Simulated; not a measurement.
MgO

The calculation's input:

```
crystal:
  lattice:
    - [3.5213164919, 0.0, 0.0]
    - [-1.760658246, 3.0495495368, 0.0]
    - [0.0, 0.0, 4.2393824272]
  atoms:
    - { symbol: Mg, position: [0.6314525641, 0.3333333333, 0.75] }
    - { symbol: Mg, position: [0.3685474359, 0.6666666667, 0.25] }
    - { symbol: O, position: [0.6918879813, 0.3333333333, 0.25] }
    - { symbol: O, position: [0.3081120187, 0.6666666667, 0.75] }
basis:
  ecutwfc: 520.0
kpoints:
  mp_grid: { grid: [9, 9, 6] }
hamiltonian:
  xc: pbe
  pseudopotentials: { kind: paw, paw: { folder: soft_1 } }
scf:
  occupations: { method: gaussian, width: 0.05 }
output:
  forces: true
  stress: true
  eigenvalues: true
  write_density: true
  write_potential: true
  elf: true
  volumetric_format: npy
```

Command:

```sh
dft run input.yaml --threads 1 --pin off --max-ram 2048MiB --backend cpu --events-out ev --progress --plain --runs-dir out
```

Below, planes, directions and counts refer to the conventional cell (a = 3.52 Å, b = 4.24 Å, c = 3.52 Å, α = 90.00°, β = 120.00°, γ = 90.00°).

Space group P2₁/m; a cell that goes back to a database of computed crystals (as listed there, or changed since), not necessarily the ambient phase; not relaxed (largest force 0.9 eV/Å); PAW files of the earlier set (soft_1).

These are results of DFT PBE, scalar-relativistic, plane waves, PAW, not measurements.

Core electrons are frozen (PAW), and the valence fields are smoothed inside the atomic spheres.

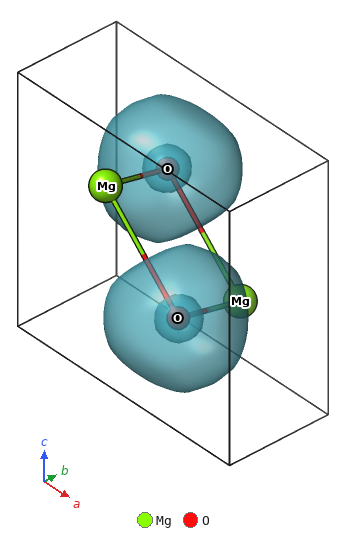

Figure 1. Isosurface of the electron localisation function at 0.65 (cyan), seen slightly off an axis. Only the valence region is drawn (cores and ρ < 0.01 e/Å³ removed). Sticks mark near contacts.

### Where are the electrons localised?

At this value the surface marks out two regions wrapped around O (the valence shell of each), counted in one cell of 4 atoms. Regions shared between cells count once.


Mg–O (2.00 Å): the ELF peaks at about 0.85 in the valence shell of O, 0.7 Å from its nucleus, and is about 0.35 at the midpoint: an ionic contact with no shared pair. Mg–O (2.06 Å): the ELF peaks at about 0.85 in the valence shell of O, 0.6 Å from its nucleus, and is about 0.35 at the midpoint; an ionic contact with no shared pair.

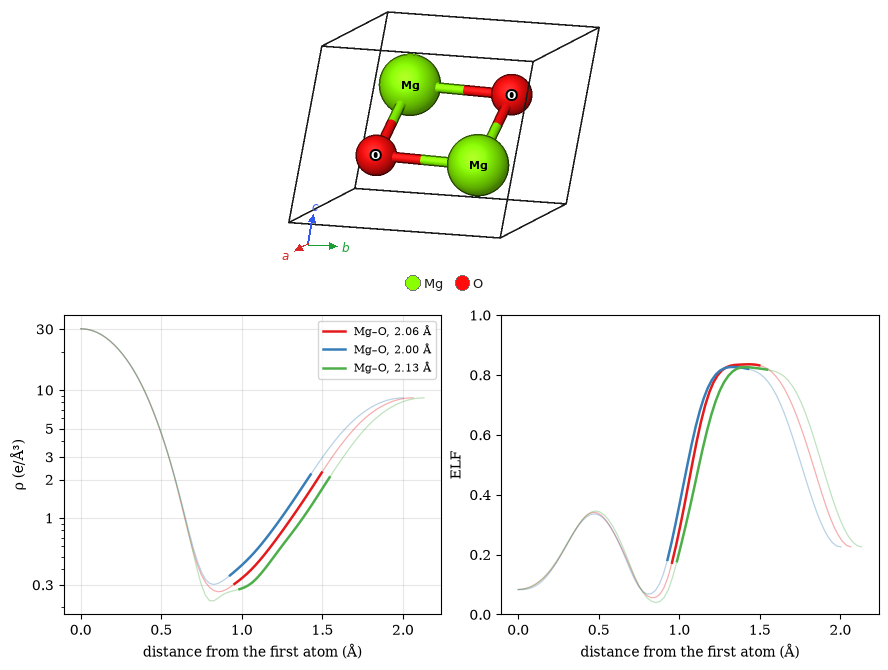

Figure 2. Valence charge density (pseudo) and ELF along straight lines between neighbouring atoms. Thin, pale parts lie inside the atomic spheres. The structure is drawn too.

### Compare the contacts.

Mg–O (2.06 Å): ρ is about 0.37 e/Å³ halfway; the ELF peaks at about 0.85 in the valence shell of O, 0.6 Å from its nucleus, and is about 0.35 at the midpoint (a largely ionic contact).
Mg–O (2.00 Å): ρ at the midpoint is about 0.43 e/Å³; the ELF peaks at about 0.85 in the valence shell of O, 0.7 Å from its nucleus, and is about 0.35 at the midpoint (a largely ionic contact).
Mg–O (2.13 Å): ρ at the midpoint is about 0.31 e/Å³; the ELF peaks at about 0.85 in the valence shell of O, 0.7 Å from its nucleus, and is about 0.35 at the midpoint: a closed-shell, largely ionic contact.

### Does the calculation give a band gap?

It is gapped, with a Kohn–Sham gap of 3.2 eV on the k-point mesh, an upper bound to the gap of this method.

Cost: the PBE single point behind this (4 atoms in its input) took 27 s on one thread of Arm Neoverse N1, with a peak memory of 0.39 GiB. The host was shared, and the program was a development build.
